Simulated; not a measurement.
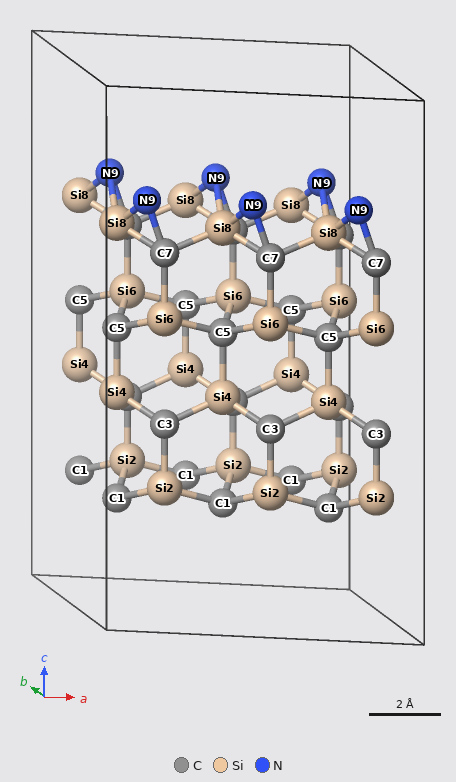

Figure 1. The structure as given in the input (ball-and-stick view of the 3 × 2 repeat of the cell, with the vacuum cut short, seen slightly off an axis; atoms are numbered from 1 in the order of the input).

Run report: Si4C4N, single-point calculation (part 1 of 2)

System: Si4C4N (slab, 9 atoms in the cell).
Method: DFT, LDA, plane waves, PAW, PAW set soft_1, spin-polarised.

The structure derives from an entry of the Crystallography Open Database. Figures and captions count atoms from 1; the log counts them from 0 in places.

Input:
```yaml
crystal:
  lattice:
    - [3.0563072981, 0.0, 0.0]
    - [-1.5281536491, 2.646839762, 0.0]
    - [0.0, 0.0, 23.6379955727]
  atoms:
    - { symbol: C, position: [0.3333333333, 0.6666666667, 0.1692190858] }
    - { symbol: Si, position: [0.6666666667, 0.3333333333, 0.19557738] }
    - { symbol: C, position: [0.6666666667, 0.3333333333, 0.2753264155] }
    - { symbol: Si, position: [0.3333333333, 0.6666666667, 0.3016847098] }
    - { symbol: C, position: [0.3333333333, 0.6666666667, 0.3826346385] }
    - { symbol: Si, position: [0.6666666667, 0.3333333333, 0.4074695388] }
    - { symbol: C, position: [0.6666666667, 0.3333333333, 0.4898182627] }
    - { symbol: Si, position: [0.3333333333, 0.6666666667, 0.5134951284] }
    - { symbol: "N", position: [0.5, 1.3333333333, 0.5543708992], spin: 3.0 }
basis:
  ecutwfc: 420
kpoints:
  mp_grid: { grid: [6, 6, 1] }
hamiltonian:
  xc: lda
  pseudopotentials: { kind: paw, paw: { folder: soft_1 } }
scf:
  occupations: { method: gaussian, width: 0.05 }
output:
  forces: true
  eigenvalues: true
magnetization:
  spin_polarized: true
efield:
  axis: 3
  dipole_correction: true
  ramp_width: 0.04
```

Machine: 1 thread of Arm Neoverse V2, 24 GiB of memory available, shared host.

Launch command:
```bash
dft run input.yaml --threads 1 --pin off --max-ram 3072MiB --backend cpu --events-out ev --progress --plain --runs-dir out
```

The program's output:
```
Warning: [file] the record states the generating functional pbe (its physics header spells it `PBE`), which answers neither for hamiltonian.xc's functional nor for the lda family's — results may be inconsistent (PPs are generated against a specific XC)
Warning: [file] the record states the generating functional pbe (its physics header spells it `PBE`), which answers neither for hamiltonian.xc's functional nor for the lda family's — results may be inconsistent (PPs are generated against a specific XC)
Warning: [file] the record states the generating functional pbe (its physics header spells it `PBE`), which answers neither for hamiltonian.xc's functional nor for the lda family's — results may be inconsistent (PPs are generated against a specific XC)
Engine: dft, aarch64-unknown-linux-gnu
Pseudopotentials: kind: paw
Pseudopotential: C, paw, valence charge 4, recommended cutoff 420 eV (normal), [file]
Pseudopotential: Si, paw, valence charge 4, recommended cutoff 420 eV (normal), [file]
Pseudopotential: N, paw, valence charge 5, recommended cutoff 420 eV (normal), [file]
Functional definition: SPW92
  exchange = slater_x
  correlation = pw_c
Crystal: 9 atoms, lattice volume = 191.221 Å³
Basis set: ecut = 420 eV, 3703 PW (Γ)
Bands: 29, of which v1, the nominal top of the filled ones, is band 19 counted from 1 (18 counted from 0)
Symmetry: 1 space group operations
k-points: 20 of 36 (time reversal used)
Non-local potential: C, projectors of the file, l = 0: 2, l = 1: 2, l = 2: 1
Non-local potential: Si, projectors of the file, l = 0: 2, l = 1: 2, l = 2: 1
Non-local potential: N, projectors of the file, l = 0: 2, l = 1: 2, l = 2: 1
PAW form: soft (Blöchl's): semilocal exchange-correlation on the pseudo side does not see the compensation charge
PAW frozen core: C, regenerated for the run's functional, and the local potential with it (the file was generated under x = pbe(κ = 0.804, μ = 0.2195149727645171), c = pbe(β = 0.06672455060314922))
PAW frozen core: Si, regenerated for the run's functional, and the local potential with it (the file was generated under x = pbe(κ = 0.804, μ = 0.2195149727645171), c = pbe(β = 0.06672455060314922))
PAW frozen core: N, regenerated for the run's functional, and the local potential with it (the file was generated under x = pbe(κ = 0.804, μ = 0.2195149727645171), c = pbe(β = 0.06672455060314922))
PAW one-centre angular grid: C, 110 points (default); XC on 64 Gauss nodes
PAW one-centre angular grid: Si, 110 points (default); XC on 64 Gauss nodes
PAW one-centre angular grid: N, 110 points (default); XC on 64 Gauss nodes
Initial density: superposition of atomic densities (neutral atoms: chi_scale 0, normalization atom)
Starting moments: Σ|m| = 3 μB on 1 of 9 sites
Initial wavefunctions: pseudopotential atomic-orbital guess
Functional: x = slater, c = lda
```

Run time: the run behind this (9 atoms in its input) needed 52 s of wall time on one thread of Arm Neoverse V2. The machine was shared, and the program was a development build.
